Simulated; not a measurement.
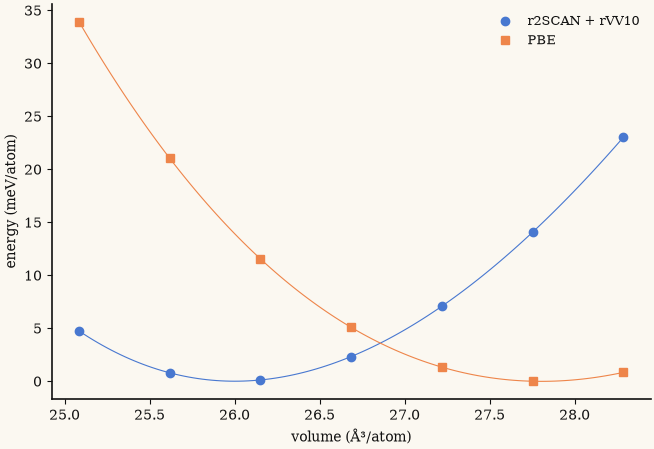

The picture above shows the energy against volume, with one curve for each functional, for In (space group Im-3m).

How it was computed, with an electronic-structure code: plane-wave DFT, no spin polarisation; energies at scaled volumes of the given cell, shape and fractions fixed, counted from the fit's minimum, third-order Birch-Murnaghan fit. All runs: no spin polarisation.

- k mesh: 10×10×10
- occupations: Fermi–Dirac

Settings that differ: r2SCAN + rVV10: density cutoff 4350 eV, wave cutoff 870 eV, potentials unnamed-code-PAW-earlier-set, smearing width 0.15 eV; PBE: density cutoff 1680 eV, wave cutoff 420 eV, potentials built-in PAW, smearing width 0.05 eV.

Question: Order the curves by fitted equilibrium volume, smallest first.

Answer: r2SCAN + rVV10 26.001, PBE 27.804 Å³/atom.

Question: Order the curves by fitted bulk modulus, smallest first.

Answer: PBE 33.5, r2SCAN + rVV10 43.7 GPa.

Limits of the calculation: the program warns: stress scf threshold loose (r2SCAN + rVV10).

Cost: 9 timed runs behind this took 1 to 27 s of wall time each (median 1.4 s), on 1 to 2 threads of Arm Neoverse V2 or Intel Xeon at 2.3 GHz. The hosts were shared, so the times are rough. The program was a development build.
